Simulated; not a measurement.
Run report: C, single-point calculation (part 2 of 2)

Continued. System: C (slab, 24 atoms in the cell). Method: DFT PBE+D3(BJ), scalar-relativistic, plane waves, PAW, PAW set soft_1, no spin polarisation; cutoff 420 eV, 6×4×1 k-mesh, Gaussian smearing of 0.05 eV. The structure derives from an entry of the Crystallography Open Database.

Geometry of the input (Å; fractional positions):
```
4.9312  0.0000  0.0000
-2.4656  6.7896  0.0000
0.0000  0.0000  24.0859
C  0.2500  0.0000  0.1661
C  0.2500  0.5000  0.1661
C  0.7500  0.0000  0.1661
C  0.7500  0.5000  0.1661
C  0.0000  0.0000  0.1956
C  0.0000  0.5000  0.1956
C  0.5000  0.0000  0.1956
C  0.5000  0.5000  0.1956
C  0.0000  0.0000  0.2547
C  0.0000  0.5000  0.2547
C  0.5000  0.0000  0.2547
C  0.5000  0.5000  0.2547
C  0.2500  0.0000  0.2835
C  0.2500  0.5000  0.2835
C  0.7500  0.0000  0.2835
C  0.7500  0.5000  0.2835
C  0.2500  0.0000  0.3453
C  0.2500  0.5000  0.3453
C  0.7500  0.0000  0.3453
C  0.7500  0.5000  0.3453
C  0.0000  0.0000  0.3710
C  0.0000  0.5000  0.3710
C  0.5000  0.0000  0.3710
C  0.5000  0.5000  0.3710
```

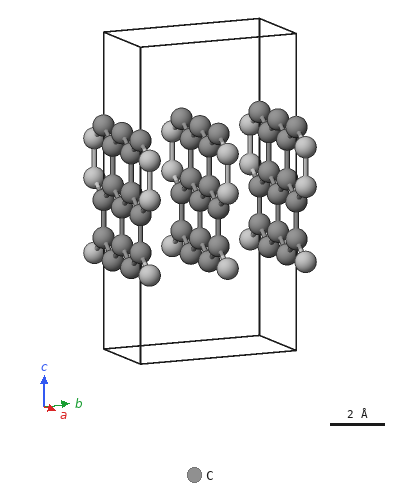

The input geometry (ball-and-stick view of the cell of the calculation, with the vacuum cut short, seen slightly off an axis; neighbours outside the cell are drawn fainter).

**Output, continued**
```
--- Forces (eV/Å), atoms counted from 1 ---
  atom   1  C      0.00000000     0.00000000     1.86550128
  atom   2  C      0.00000000     0.00000000     1.86550128
  atom   3  C      0.00000000     0.00000000     1.86550128
  atom   4  C      0.00000000     0.00000000     1.86550128
  atom   5  C      0.00000000    -0.00000000    -3.43339425
  atom   6  C      0.00000000    -0.00000000    -3.43339425
  atom   7  C      0.00000000    -0.00000000    -3.43339425
  atom   8  C      0.00000000    -0.00000000    -3.43339425
  atom   9  C     -0.00000000     0.00000000     1.57019617
  atom  10  C      0.00000000     0.00000000     1.57019617
  atom  11  C      0.00000000     0.00000000     1.57019617
  atom  12  C     -0.00000000     0.00000000     1.57019617
  atom  13  C      0.00000000    -0.00000000    -0.00036525
  atom  14  C      0.00000000    -0.00000000    -0.00036525
  atom  15  C      0.00000000    -0.00000000    -0.00036525
  atom  16  C      0.00000000    -0.00000000    -0.00036525
  atom  17  C      0.00000000     0.00000000     0.00130850
  atom  18  C      0.00000000     0.00000000     0.00130850
  atom  19  C      0.00000000     0.00000000     0.00130850
  atom  20  C      0.00000000     0.00000000     0.00130850
  atom  21  C      0.00000000    -0.00000000    -0.00325895
  atom  22  C      0.00000000    -0.00000000    -0.00325895
  atom  23  C      0.00000000    -0.00000000    -0.00325895
  atom  24  C      0.00000000    -0.00000000    -0.00325895
  max |Σ_I F_I| component: 5.00e-5 eV/Å
--- Band table (eV; the first three rows and the last of 14) ---
  k-point 0: bands = ["-22.0177", "-21.7543", "-20.3080", "-20.0625", "-17.9456", "-17.7271", "-17.7271", "-17.7146", "-17.6723", "-17.6723", "-16.0514", "-16.0514", "-15.8344", "-15.8344", "-14.0426", "-14.0426", "-14.0233", "-14.0233", "-13.4936", "-13.3203", "-10.7351", "-10.3183", "-10.3183", "-10.1539", "-10.1539", "-9.4410", "-9.2925", "-9.1748", "-9.1306", "-8.9608", "-8.9348", "-7.9981", "-7.9587", "-7.2647", "-6.8884", "-6.4961", "-6.4598", "-5.3801", "-5.3605", "-5.3605", "-5.2840", "-5.2840", "-3.7104", "-3.6618", "-3.6618", "-3.4981", "-3.4981", "-3.2810", "-2.7257", "-2.6762", "-2.6762", "-2.3134", "-2.2740", "-2.2740", "-0.8705", "-0.8705", "-0.3853", "-0.3853", "0.0248", "1.5400", "2.0583", "2.8584", "3.2308", "3.3486", "3.7426", "3.9037", "4.5372", "4.6383", "4.8793", "4.8837", "5.2436", "5.4134"]
  k-point 1: bands = ["-21.9810", "-21.7949", "-20.2737", "-20.1001", "-17.9133", "-17.7663", "-17.7663", "-17.7500", "-17.6322", "-17.6322", "-16.0632", "-16.0632", "-15.8198", "-15.8198", "-14.0877", "-14.0877", "-13.9769", "-13.9769", "-13.4691", "-13.3467", "-10.5090", "-10.3212", "-10.3212", "-10.1507", "-10.1507", "-9.4261", "-9.3143", "-9.2411", "-9.1685", "-9.1371", "-8.7452", "-7.9924", "-7.9646", "-7.5566", "-6.6936", "-6.4908", "-6.4652", "-5.6367", "-5.6367", "-5.6354", "-5.0667", "-5.0667", "-3.6605", "-3.6605", "-3.6475", "-3.4962", "-3.4962", "-3.3482", "-2.6880", "-2.6880", "-2.6609", "-2.3741", "-2.2130", "-2.2130", "-0.9211", "-0.9211", "-0.1874", "-0.1874", "0.2291", "1.2902", "2.7392", "3.0455", "3.3792", "3.5474", "3.9164", "4.3493", "4.5502", "4.6208", "4.6783", "4.7512", "5.0378", "5.1108"]
  k-point 2: bands = ["-21.8899", "-21.8899", "-20.1886", "-20.1886", "-17.8332", "-17.8332", "-17.7895", "-17.7895", "-17.6080", "-17.6080", "-16.0738", "-16.0738", "-15.8065", "-15.8065", "-14.1094", "-14.1094", "-13.9539", "-13.9539", "-13.4089", "-13.4089", "-10.3240", "-10.3240", "-10.1476", "-10.1476", "-9.9220", "-9.9220", "-9.3647", "-9.3647", "-9.1529", "-9.1529", "-8.1874", "-8.1874", "-7.9786", "-7.9786", "-6.4782", "-6.4782", "-6.1934", "-6.1934", "-5.7730", "-5.7730", "-4.9931", "-4.9931", "-3.6595", "-3.6595", "-3.5005", "-3.5005", "-3.4945", "-3.4945", "-2.6741", "-2.6741", "-2.5164", "-2.5164", "-2.1851", "-2.1851", "-0.9130", "-0.9130", "-0.0332", "-0.0332", "0.7387", "0.7387", "3.4563", "3.4563", "3.9521", "3.9521", "4.2743", "4.2743", "4.4777", "4.4777", "4.6614", "4.6614", "4.7447", "4.7447"]
  k-point 13: bands = ["-20.8877", "-20.8877", "-20.7149", "-20.7149", "-19.2207", "-19.2207", "-19.0613", "-19.0613", "-16.9419", "-16.9419", "-16.7938", "-16.7938", "-13.2207", "-13.2207", "-13.2160", "-13.2160", "-11.9880", "-11.9880", "-11.9729", "-11.9729", "-11.3562", "-11.3562", "-11.2997", "-11.2997", "-9.7823", "-9.7823", "-9.7324", "-9.7324", "-9.1761", "-9.1761", "-9.0548", "-9.0548", "-9.0076", "-9.0076", "-7.9804", "-7.9804", "-7.4333", "-7.4333", "-6.3237", "-6.3237", "-5.3509", "-5.3509", "-4.3483", "-4.3483", "-3.3276", "-3.3276", "-3.2546", "-3.2546", "-3.1552", "-3.1552", "-3.0384", "-3.0384", "-0.2999", "-0.2999", "-0.2002", "-0.2002", "2.3421", "2.3421", "2.5221", "2.5221", "4.0693", "4.0693", "4.2181", "4.2181", "4.4412", "4.4412", "4.5607", "4.5607", "4.9037", "4.9037", "5.3786", "5.3786"]
```

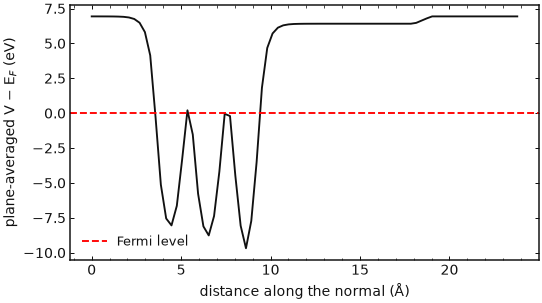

Plane average of the electrostatic potential energy of an electron across the cell, from the Fermi level. The vacuum level lies 6.41 eV above the Fermi level on the upper side and 6.94 eV on the lower.

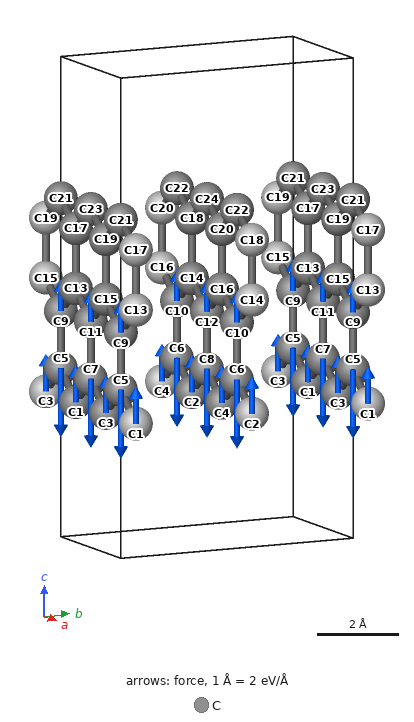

Forces on the atoms as blue arrows (ball-and-stick view of the cell of the calculation, with the vacuum cut short, seen slightly off an axis; neighbours outside the cell are drawn fainter; atoms are numbered from 1 in the order of the input); the smallest are left out. The largest act on C5, C6, C7, C8 (3.43 eV/Å); C1, C2, C3, C4 (1.87 eV/Å); C9, C10, C11, C12 (1.57 eV/Å). The geometry is not a stationary point of this energy.

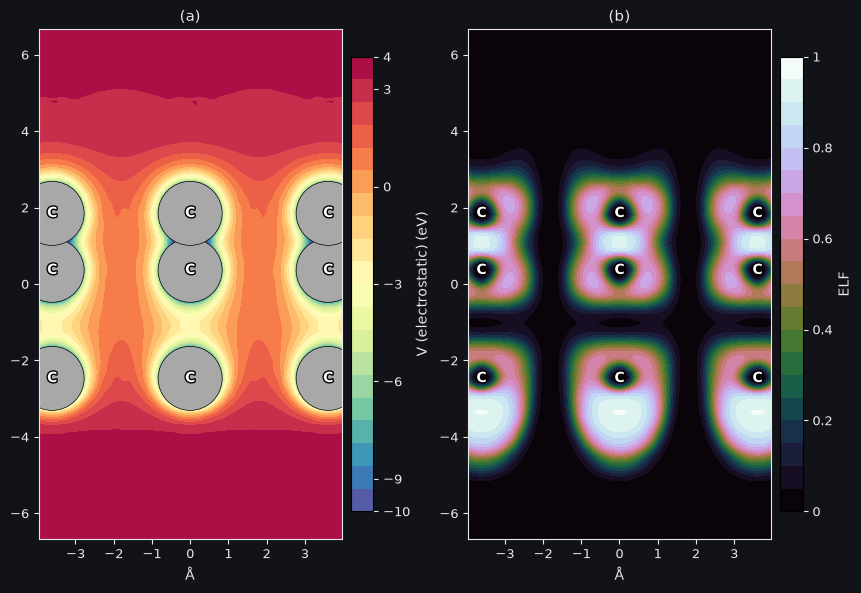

(a) electrostatic potential energy of an electron; (b) ELF on the (100) plane of the calculation cell, a cut from vacuum to vacuum. Grey discs, where drawn, cover atomic cores. The section cuts through C sites. C–C (1.49 Å): the ELF peaks at about 0.90 between the atoms (a covalent bond). The plotted fields are those of the smooth pseudo-waves, so they aren't physical inside the PAW spheres.

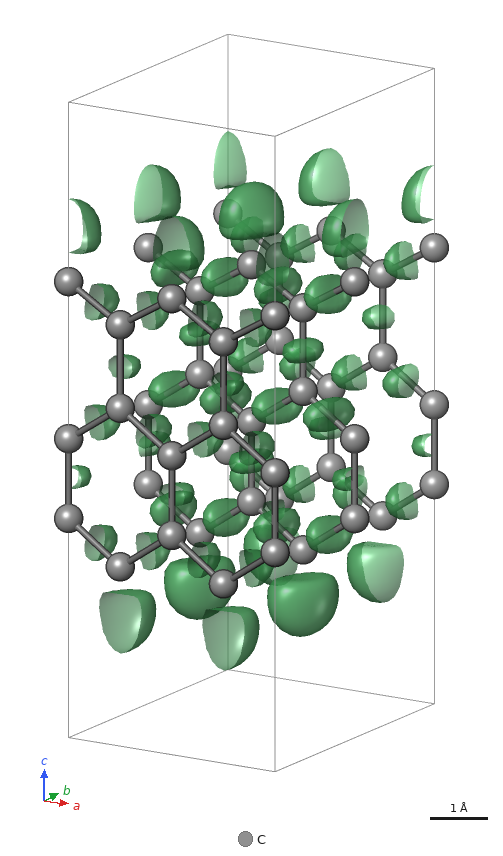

Isosurface of the ELF at 0.85 (green), seen slightly off an axis. Only the valence region is drawn (cores and ρ < 0.01 e/Å³ removed). Sticks mark near contacts. Counts are for one cell; the picture repeats the cell along the surface. Profiles from the grid: C–C (1.38 Å): the ELF peaks at about 0.90 between the atoms, which marks a shared electron pair.

**Results in brief**

- outcome: converged
- electrons treated: 96
- free energy: −5999.3290 eV
- work function, top face: 6.41 eV
- work function, bottom face: 6.94 eV
- Fermi energy: −3.198 eV
- gap on the k-point mesh: none (metallic)
- work function (upper face): 6.41 eV
- largest force (length of the vector): 3.433 eV/Å
- wall time: 1.7 min (CPU time 3.4 min)
- peak memory: 1.3 GiB

**Remarks**

The program warns: the k-point mesh lowers the symmetry that the run can use; the exchange-correlation potential is rough where the density is thin.

Hardware: 2 threads of Arm Neoverse N1. The host was shared with other jobs. The program was a development build.
